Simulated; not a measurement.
System: Be₅Fe, space group F-43m (No. 216).

The given structure:
```
CELL_PARAMETERS angstrom
0.00000 2.91931 2.91931
2.91931 0.00000 2.91931
2.91931 2.91931 0.00000
ATOMIC_POSITIONS crystal
Be 0.87576 0.87576 0.87576
Be 0.87576 0.87576 0.37273
Be 0.87576 0.37273 0.87576
Be 0.37273 0.87576 0.87576
Be 0.50000 0.50000 0.50000
Fe 0.25000 0.25000 0.25000
```

Calculation: Heisenberg couplings about the collinear state by the magnetic force theorem, E = - sum over ordered pairs of J e_i.e_j with unit vectors, positive J parallel, temperatures for classical moments in the order of the favoured wave vector, atoms from 1; plane waves, PAW. Level: PBE, collinear spin. The state reached is ferromagnetic.

- cell charge: 0 e
- exact exchange fraction: 0
- potentials: PAW default
- wave cutoff: 420 eV
- k mesh: 10x10x10
- occupation rule: Fermi–Dirac
- occupation width: 0.05 eV
- coupling k mesh: 12x12x12

What does the calculation give for the exchange couplings J of atom 6 (Fe) to its nearest 10 shells of magnetic neighbours? The cases: 4.13 Å; 5.84 Å; 7.15 Å; 8.26 Å; 9.23 Å; 10.11 Å; 10.92 Å; 11.68 Å; 12.39 Å 1; 12.39 Å 2.

The nearest shell has J = 0.474 meV, which favours parallel moments; the mean-field ordering temperature is about 280 K. The least value, −0.195 meV, is that of 11.68 Å, and the largest, 1.898 meV, that of 5.84 Å. The partner atom is 6 in every case.

```tsv
neighbour shell	exchange coupling J (meV)	number of such neighbours	partner atom
4.13 Å	0.474	12	6
5.84 Å	1.898	6	6
7.15 Å	0.257	24	6
8.26 Å	1.174	12	6
9.23 Å	-0.024	24	6
10.11 Å	0.378	8	6
10.92 Å	0.020	48	6
11.68 Å	-0.195	6	6
12.39 Å 1	0.034	24	6
12.39 Å 2	-0.121	12	6
```

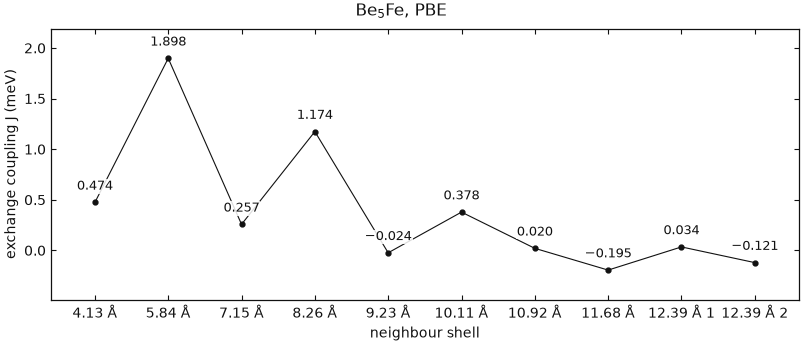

Caveats: couplings are rough on this mesh.

Cost: the run behind this (6 atoms in its input) took 7.3 min on one thread of Arm Neoverse V2, with a peak memory of 1.1 GiB. Launch command: `dft run input.yaml --threads 1 --pin off --max-ram 2560MiB --backend cpu --events-out ev --progress --plain --runs-dir out`. The host was shared, so the time is rough. The program was a development build.
